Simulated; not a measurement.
**Geometry relaxation, with input and output: ZrS₃ (part 2 of 2)**

Continued. System: ZrS₃ (P2₁/m, 8 atoms in the cell). Method: DFT PBEsol, scalar-relativistic, plane waves, PAW, no spin polarisation; cutoff 420 eV, 6×8×4 k-mesh, Gaussian smearing of 0.02 eV. The structure derives from a Materials Project entry. It belongs to a series of runs on one base structure; here: relaxed at 12 GPa.

Geometry of the input (Å; fractional positions):
```
4.8396  0.0000  0.0230
0.0000  3.4608  0.0000
-1.0690  0.0000  8.2890
Zr 0.2840  0.7500  0.6611
Zr 0.7160  0.2500  0.3389
S  0.8780  0.7500  0.1531
S  0.1220  0.2500  0.8469
S  0.2372  0.2500  0.4418
S  0.7628  0.7500  0.5582
S  0.5385  0.2500  0.8370
S  0.4615  0.7500  0.1630
```

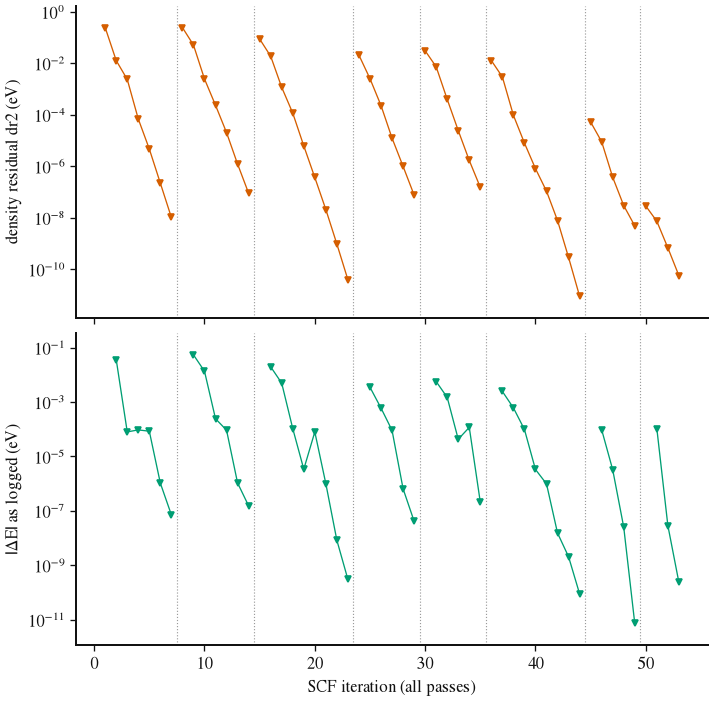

Fig. 1: Convergence of the self-consistent field: density residual dr2 and size of the energy change against the SCF iteration. The dotted lines part the SCF passes of the relaxation: geometry steps, rejected trials and re-solves on a re-selected basis. The 8 passes take 4 to 9 iterations each, 53 in all.

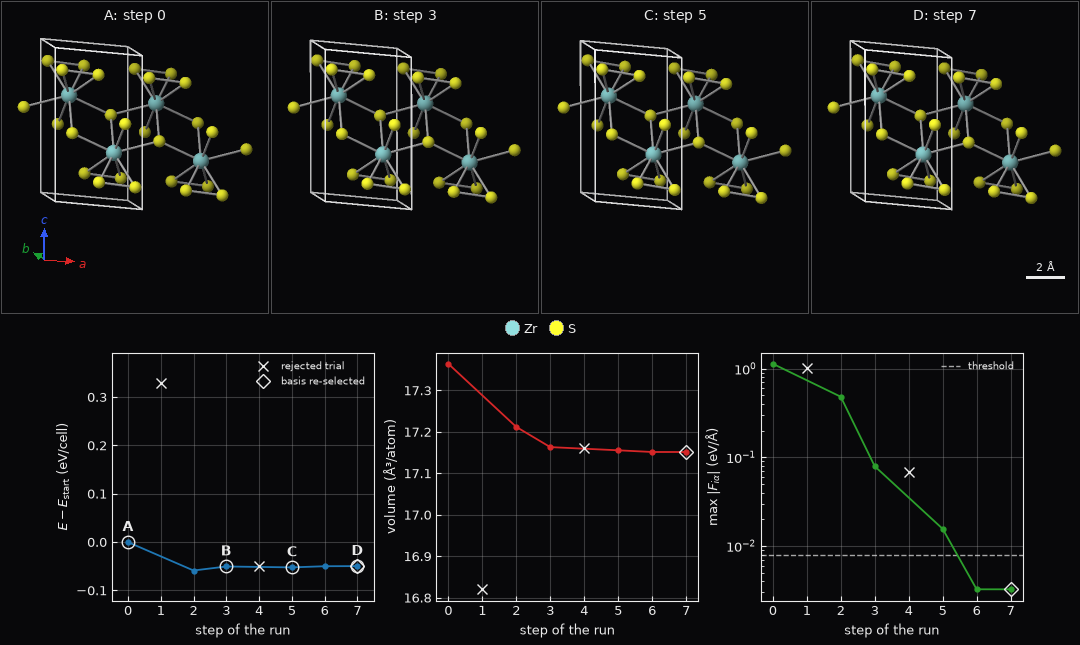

Fig. 2: Frames of the relaxation (ball-and-stick view of the cell of the calculation, repeated 2 × 1 × 1, with bonded neighbours outside it, seen slightly off an axis) above the curves, on which the letters mark them (the first geometry is step 0 here and step 1 in the log).

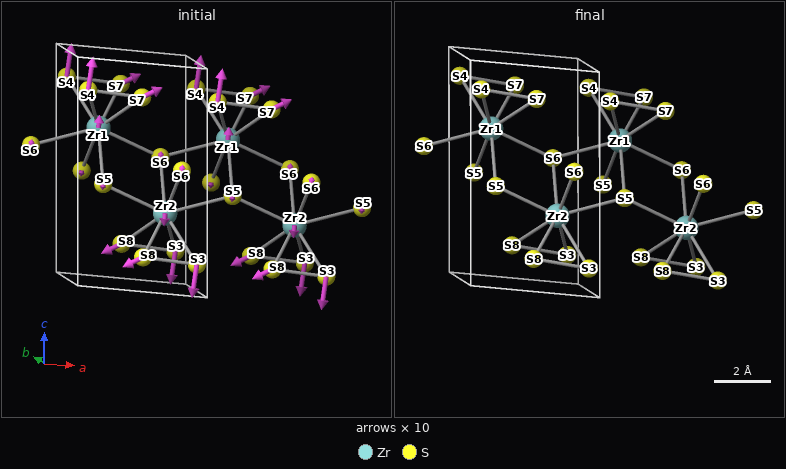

Fig. 3: Before (left) and after (right) the relaxation, at one scale (ball-and-stick view of the cell of the calculation, repeated 2 × 1 × 1, with bonded neighbours outside it, seen slightly off an axis). The pink arrows give the displacements (without the part carried along by the change of the cell), magnified 10 times. Over 6 geometry steps the energy falls by 49.8 meV per cell of the calculation. The largest force component goes from 1.1 to 0.0032 eV/Å. Pressure: 15.58 GPa at the start and 12.01 GPa at the end. The line search rejected the trial steps at points 1, 4 (counted from 0) and went back. The largest moves relative to the cell, 0.12 Å, are those of S3 and S4. Largest moves by element: S 0.12 Å, Zr 0.05 Å. The drawn cell changes as follows: a 4.840 → 4.821 Å (−0.4 %), b 3.461 → 3.480 Å (+0.6 %), c 8.358 → 8.243 Å (−1.4 %), β 97.1° → 97.2°; the volume changes by −1.2 %. Among the contacts that change: S3–S8 2.028 → 2.094 Å, Zr1–S4 2.514 → 2.552 Å, Zr1–S7 2.495 → 2.517 Å, Zr1–S6 2.563 → 2.556 Å. The space group stays P2_1/m (No. 11). A last SCF at the same geometry on a re-selected plane-wave basis shifts the energy by +0.2 meV per cell of the calculation. (Atoms are counted from 1 in the order of the input.)

```
basis re-selected at this cell: Δ(F+E_penalty+E_count) = +2.111e-4 eV, ΔP = -0.003 GPa vs the last step (what re-selecting the basis moved, of the pressure what is left beyond the Pulay correction that the steps carried, after the strain that the cell walked since its last selection, with what the two solves' SCF thresholds leave and, on support functions, any second-order correction that the steps lacked; it is no measure of the basis error at this ecutwfc). This SCF's stress stands 2.63e-2 GPa from its target on what of the cell is left free (relax.cell.stress_tol is 8.00e-2 GPa) and its largest allowed force component is 3.24e-3 eV/Å (relax.f_tol is 8.00e-3 eV/Å): within both
SCF converged after 4 iterations
Free energy (F): -13576.205388 eV
Harris-Foulkes:  -13576.205388 eV  (|F-HF|=1.82e-11)
Internal energy: -13576.205388 eV  (E = F + TS)
E sigma→0 (E₀):  -13576.205388 eV
Fermi energy:    10.625828 eV
--- Per-component energies (eV) ---
  E_band       = -140.171001
  E_kinetic    = 1329.164400
  E_local      = -2228.158649  (includes V_loc(G=0)·N_el)
  E_nonlocal   = 333.359575
  E_hartree    = 768.485922
  E_xc         = -908.541011
  E_vxc        = -919.278042  (∫ρ·V_xc dr)
  E_paw        = -9304.774261  (= ΣΔE_a)
  E_vpaw       = -192.230247  (= ΣTr[D̂ρ^β])
  E_aug_tail   = 0.000057  (compensation charges beyond the density's cutoff)
  E_ewald      = -3566.444559
  E_core_change = 0.703137  (= ΣΔE_core)
  E_smearing   = -0.000000  (= −TS)
  E_closure    = -0.000000  (closes the sum)
  Σ components = -13576.205388   (vs F -13576.205388, Δ=0.00e0)
--- Forces (eV/Å), atoms counted from 1 ---
  atom   1  Zr     0.00024042    -0.00000000    -0.00092375
  atom   2  Zr    -0.00024042     0.00000000     0.00092375
  atom   3  S      0.00071015     0.00000000    -0.00062009
  atom   4  S     -0.00071015    -0.00000000     0.00062009
  atom   5  S      0.00063113    -0.00000000    -0.00324491
  atom   6  S     -0.00063113     0.00000000     0.00324491
  atom   7  S      0.00163664     0.00000000     0.00034561
  atom   8  S     -0.00163664    -0.00000000    -0.00034561
  max |Σ_I F_I| component: 0.00e0 eV/Å
--- Stress (GPa, compression-positive) ---
       11.993305       0.000000       0.004318
        0.000000      12.026264      -0.000000
        0.004318      -0.000000      12.002895
  P = ⅓ Tr σ = 12.0075 GPa (120.075 kbar)
--- Band table (eV; the first three rows and the last of 70) ---
  k-point 0: bands = ["-37.8765", "-37.8698", "-16.2344", "-16.1462", "-15.9902", "-15.9890", "-15.9709", "-15.9381", "-5.4468", "-4.4894", "-2.7131", "-1.4078", "0.0727", "0.0993", "3.3366", "3.9957", "5.0268", "5.3616", "5.5902", "6.3531", "6.9880", "7.3155", "7.9562", "9.1068", "9.6422", "9.6837", "9.7838", "9.7887", "10.0818", "10.4249", "10.9892", "11.8042", "13.8056", "14.0758", "14.4409", "14.7206", "14.7302", "14.9506"]
  k-point 1: bands = ["-37.8765", "-37.8698", "-16.2332", "-16.1475", "-15.9901", "-15.9890", "-15.9709", "-15.9381", "-5.3887", "-4.6034", "-2.6367", "-1.4033", "0.0688", "0.0972", "3.4321", "3.9471", "4.4243", "5.3233", "6.3680", "6.3931", "6.9148", "7.3554", "8.0782", "9.0349", "9.5393", "9.6480", "9.7210", "9.7860", "9.9962", "10.3103", "11.0223", "11.7603", "13.7888", "14.1453", "14.2104", "14.5645", "14.6508", "14.9872"]
  k-point 2: bands = ["-37.8765", "-37.8698", "-16.2320", "-16.1487", "-15.9901", "-15.9890", "-15.9710", "-15.9381", "-5.3130", "-4.7300", "-2.5650", "-1.3988", "0.0654", "0.0948", "3.6802", "3.7229", "4.1158", "5.3207", "6.3856", "6.8299", "6.8482", "7.6895", "8.1986", "8.5581", "9.5172", "9.6529", "9.6552", "9.7822", "9.9598", "10.1895", "11.1211", "11.6543", "13.8026", "14.0369", "14.2163", "14.5085", "14.6633", "14.8757"]
  k-point 69: bands = ["-37.8509", "-37.8509", "-16.3580", "-16.3580", "-16.0992", "-16.0992", "-15.9417", "-15.9417", "-4.1743", "-4.1743", "-1.4812", "-1.4812", "-1.1808", "-1.1808", "4.4084", "4.4084", "5.7010", "5.7010", "6.4129", "6.4129", "7.2309", "7.2309", "7.6988", "7.6988", "7.7660", "7.7660", "8.5463", "8.5463", "9.0672", "9.0672", "11.3002", "11.3002", "13.7304", "13.7304", "14.1880", "14.1880", "14.7403", "14.7403"]
--- Relaxed structure (7 steps of the walk, 5 accepted, 1 SCFs on fresh bases) ---
  F+E_penalty+E_count = -13576.20538803 eV   max|allowed force component| = 3.245e-3 eV/Å   (the final SCF, on the basis selected at the relaxed cell)
  cell:  # Å, volume = 137.2130 Å³
    - [4.821326778074241, 5.665136090638232e-19, 0.02048459082131985]
    - [3.538723754617342e-19, 3.4800805532507693, 1.0766385580898205e-17]
    - [-1.0687516884678605, 2.567712501823139e-17, 8.173314195335946]
  atoms:
    - { symbol: Zr, position: [0.2849379745121078, 0.7499999999999999, 0.6669666474118551] }
    - { symbol: Zr, position: [0.7150620254878922, 0.24999999999999994, 0.3330333525881452] }
    - { symbol: S, position: [0.8741712864175513, 0.7499999999999999, 0.1378497959693367] }
    - { symbol: S, position: [0.12582871358244846, 0.24999999999999994, 0.8621502040306633] }
    - { symbol: S, position: [0.23655767846804415, 0.24999999999999994, 0.43916927740155076] }
    - { symbol: S, position: [0.7634423215319557, 0.7499999999999999, 0.5608307225984493] }
    - { symbol: S, position: [0.5545467681608377, 0.24999999999999994, 0.842325171192583] }
    - { symbol: S, position: [0.4454532318391621, 0.7499999999999999, 0.15767482880741693] }
```

## Trajectory as extended XYZ (Å, eV, eV/Å), 8 frames, from step=1 to step=8
```
8
Lattice="4.8396 0.0000 0.0230 0.0000 3.4608 0.0000 -1.0690 0.0000 8.2890" Properties=species:S:1:pos:R:3:forces:R:3 step=1 energy=-13576.15575 pressure_GPa=15.58
Zr    0.6680    2.5956    5.4862   -0.0444   0.0000  -0.0804
Zr    3.1026    0.8652    2.8258    0.0444   0.0000   0.0804
S     4.0856    2.5956    1.2889    1.0937   0.0000  -0.6388
S    -0.3150    0.8652    7.0231   -1.0937   0.0000   0.6388
S     0.6755    0.8652    3.6678    0.0056   0.0000  -0.4974
S     3.0951    2.5956    4.6442   -0.0056   0.0000   0.4974
S     1.7113    0.8652    6.9505    1.1381   0.0000   0.5697
S     2.0593    2.5956    1.3615   -1.1381   0.0000  -0.5697
8
Lattice="4.8465 0.0000 0.0257 0.0000 3.4412 0.0000 -1.0649 0.0000 8.0629" Properties=species:S:1:pos:R:3:forces:R:3 step=2 energy=-13575.82563 pressure_GPa=12.81 accepted=F
Zr    0.6707    2.5809    5.4162    0.0018   0.0000  -0.0671
Zr    3.1109    0.8603    2.6724   -0.0018   0.0000   0.0671
S     4.1101    2.5809    1.0679    0.0826   0.0000   0.5440
S    -0.3285    0.8603    7.0207   -0.0826   0.0000  -0.5440
S     0.6799    0.8603    3.5219    0.0084   0.0000   0.1017
S     3.1017    2.5809    4.5667   -0.0084   0.0000  -0.1017
S     1.7439    0.8603    6.9389    0.0835   0.0000  -1.0168
S     2.0377    2.5809    1.1497   -0.0835   0.0000   1.0168
8
Lattice="4.8446 0.0000 0.0272 0.0000 3.4550 0.0000 -1.0626 0.0000 8.2206" Properties=species:S:1:pos:R:3:forces:R:3 step=3 energy=-13576.21446 pressure_GPa=12.88
Zr    0.6715    2.5913    5.4759   -0.0188   0.0000  -0.0128
Zr    3.1105    0.8638    2.7719    0.0188   0.0000   0.0128
S     4.1034    2.5913    1.1958    0.4561   0.0000  -0.0942
S    -0.3214    0.8638    7.0520   -0.4561   0.0000   0.0942
S     0.6802    0.8638    3.6134    0.0053   0.0000  -0.0962
S     3.1017    2.5913    4.6345   -0.0053   0.0000   0.0962
S     1.7336    0.8638    6.9720    0.4831   0.0000  -0.0747
S     2.0484    2.5913    1.2759   -0.4831   0.0000   0.0747
8
Lattice="4.8015 0.0000 0.0200 0.0000 3.4875 0.0000 -1.0653 0.0000 8.1953" Properties=species:S:1:pos:R:3:forces:R:3 step=4 energy=-13576.20614 pressure_GPa=11.93
Zr    0.6580    2.6156    5.4746    0.0453   0.0000   0.0147
Zr    3.0782    0.8719    2.7407   -0.0453   0.0000  -0.0147
S     4.0779    2.6156    1.1761   -0.0699   0.0000  -0.0699
S    -0.3417    0.8719    7.0392    0.0699   0.0000   0.0699
S     0.6686    0.8719    3.6164    0.0086   0.0000  -0.0663
S     3.0676    2.6156    4.5989   -0.0086   0.0000   0.0663
S     1.7556    0.8719    6.9353   -0.0794   0.0000  -0.0793
S     1.9805    2.6156    1.2800    0.0794   0.0000   0.0793
8
Lattice="4.8313 0.0000 -0.0136 0.0000 3.4814 0.0000 -1.1293 0.0000 8.1662" Properties=species:S:1:pos:R:3:forces:R:3 step=5 energy=-13576.20448 pressure_GPa=11.87 accepted=F
Zr    0.6352    2.6110    5.4420   -0.0044   0.0000  -0.0015
Zr    3.0668    0.8703    2.7106    0.0044   0.0000   0.0015
S     4.0228    2.6110    1.0965    0.0160   0.0000   0.0635
S    -0.3208    0.8703    7.0561   -0.0160   0.0000  -0.0635
S     0.6404    0.8703    3.5804    0.0523   0.0000  -0.0087
S     3.0616    2.6110    4.5722   -0.0523   0.0000   0.0087
S     1.7653    0.8703    6.8545    0.0125   0.0000   0.0691
S     1.9367    2.6110    1.2980   -0.0125   0.0000  -0.0691
8
Lattice="4.8219 0.0000 0.0222 0.0000 3.4804 0.0000 -1.0659 0.0000 8.1730" Properties=species:S:1:pos:R:3:forces:R:3 step=6 energy=-13576.20799 pressure_GPa=11.96
Zr    0.6623    2.6103    5.4563    0.0026   0.0000   0.0105
Zr    3.0937    0.8701    2.7389   -0.0026   0.0000  -0.0105
S     4.0700    2.6103    1.1472   -0.0087   0.0000  -0.0020
S    -0.3140    0.8701    7.0480    0.0087   0.0000   0.0020
S     0.6729    0.8701    3.5928   -0.0025   0.0000   0.0156
S     3.0831    2.6103    4.6024    0.0025   0.0000  -0.0156
S     1.7748    0.8701    6.8961   -0.0111   0.0000   0.0000
S     1.9812    2.6103    1.2992    0.0111   0.0000   0.0000
8
Lattice="4.8213 0.0000 0.0205 0.0000 3.4801 0.0000 -1.0688 0.0000 8.1733" Properties=species:S:1:pos:R:3:forces:R:3 step=7 energy=-13576.20560 pressure_GPa=12.01
Zr    0.6610    2.6101    5.4572    0.0003   0.0000  -0.0010
Zr    3.0916    0.8700    2.7366   -0.0003   0.0000   0.0010
S     4.0673    2.6101    1.1446    0.0007   0.0000  -0.0006
S    -0.3148    0.8700    7.0492   -0.0007   0.0000   0.0006
S     0.6712    0.8700    3.5943    0.0006   0.0000  -0.0032
S     3.0814    2.6101    4.5995   -0.0006   0.0000   0.0032
S     1.7734    0.8700    6.8959    0.0016   0.0000   0.0003
S     1.9792    2.6101    1.2979   -0.0016   0.0000  -0.0003
8
Lattice="4.8213 0.0000 0.0205 0.0000 3.4801 0.0000 -1.0688 0.0000 8.1733" Properties=species:S:1:pos:R:3:forces:R:3 step=8 energy=-13576.20539 pressure_GPa=12.01
Zr    0.6610    2.6101    5.4572    0.0002   0.0000  -0.0009
Zr    3.0916    0.8700    2.7366   -0.0002   0.0000   0.0009
S     4.0673    2.6101    1.1446    0.0007   0.0000  -0.0006
S    -0.3148    0.8700    7.0492   -0.0007   0.0000   0.0006
S     0.6712    0.8700    3.5943    0.0006   0.0000  -0.0032
S     3.0814    2.6101    4.5995   -0.0006   0.0000   0.0032
S     1.7734    0.8700    6.8959    0.0016   0.0000   0.0003
S     1.9792    2.6101    1.2979   -0.0016   0.0000  -0.0003
```

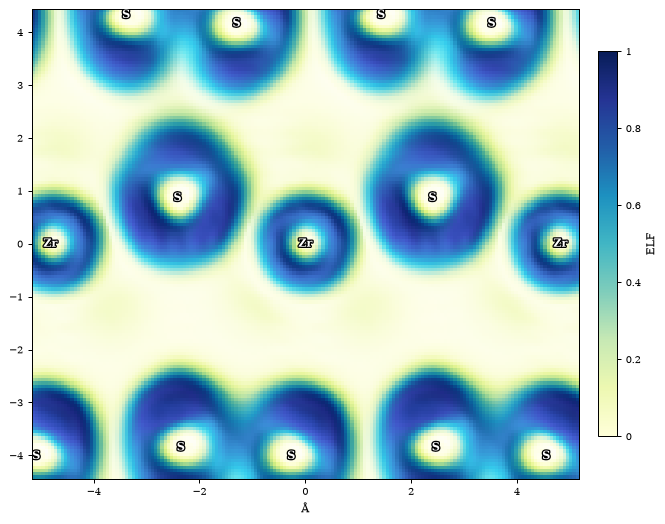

Fig. 4: ELF on the (010) plane of the conventional cell. The section cuts through Zr and S sites. S–S (2.09 Å): the ELF peaks at about 0.75 between the atoms (a shared electron pair). Zr–S (2.56 Å): the ELF is about 0.40 at the midpoint. The strong features right at Zr lie inside the PAW spheres (semicore, d or f shells) and say nothing about bonding. The plotted fields are those of the smooth pseudo-waves, so they aren't physical inside the PAW spheres.

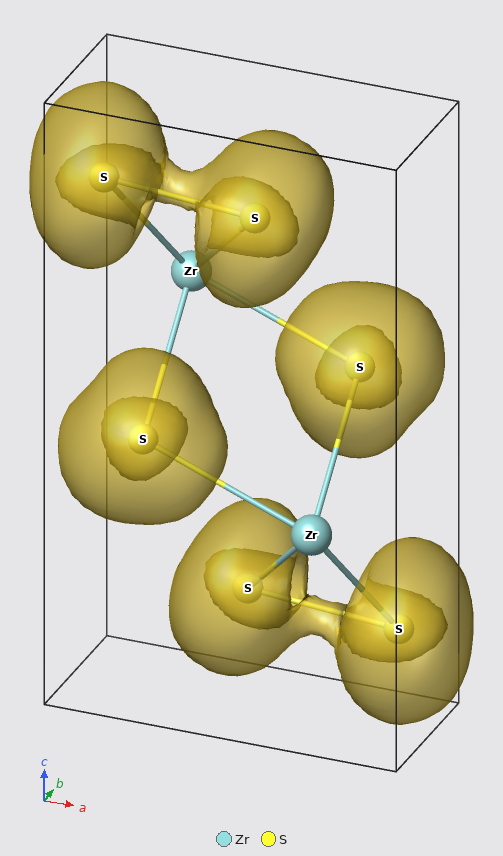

Fig. 5: Isosurface of the ELF at 0.7 (yellow), seen slightly off an axis. Core shells and regions of very low density are left out. Sticks mark near contacts. The outline is the cell set on symmetry axes. Zr–S (2.52 Å): the ELF is about 0.35 at the midpoint.

Time and hardware: the run behind this (8 atoms in its input) took 1.9 min of wall time on 2 threads of Arm Neoverse V1, with a peak memory of 0.6 GiB. Command: `dft run input.yaml --threads 2 --pin off --max-ram 5120MiB --backend cpu --events-out ev --progress --plain --runs-dir out`. The host was shared, and the program was a development build.
